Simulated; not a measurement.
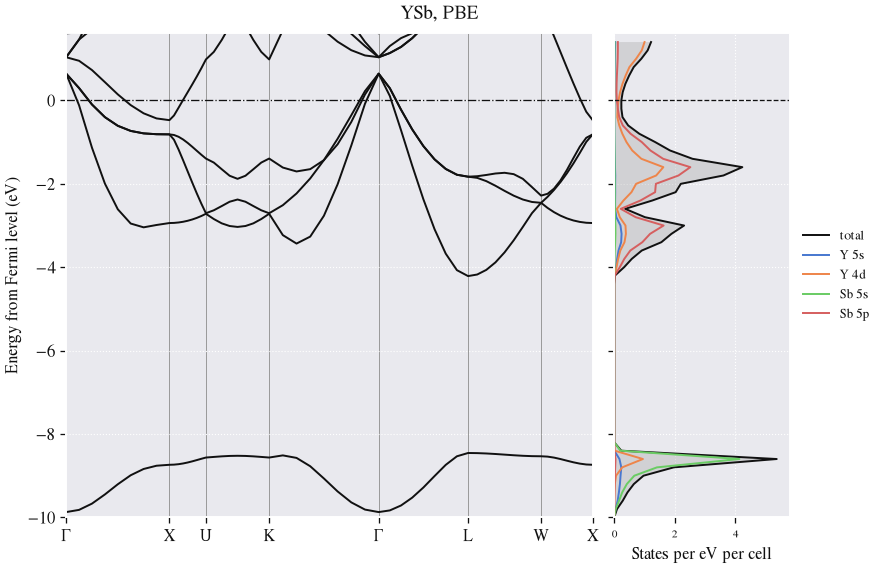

Band structure and density of states. Energies are counted from the Fermi level. The path runs straight from each named point to the next. The partial curves are projected on Löwdin-orthogonalised atomic shells.

The material is YSb, space group Fm-3m, 2 atoms in the cell.

Method: DFT, PBE, PAW with the program's default frozen-core files, scalar-relativistic, no spin polarisation, 10×10×10 k mesh.

Is there a gap at the Fermi level?

Answer. A metal: 4 bands cross the Fermi level along this path.

What is the density of states at the Fermi level?

Answer. The density of states at the Fermi level is about 0.25 per eV and cell (mean within 0.25 eV), or 0.13 per atom.

On which lines of the path do bands cross the Fermi level?

Answer. Bands cross the Fermi level on Γ–X, X–U, K–Γ, Γ–L and W–X, and not on U–K and L–W.

Where is the tallest peak in the window, and which states make it?

Answer. The tallest peak in the window is at −8.6 eV; by projected weight it is Sb 5s (80 %) and Y 4d (15 %).

Time and hardware: the run behind this (2 atoms in its input) needed 13 s of wall time on one thread (processor not recorded). The program was a development build.
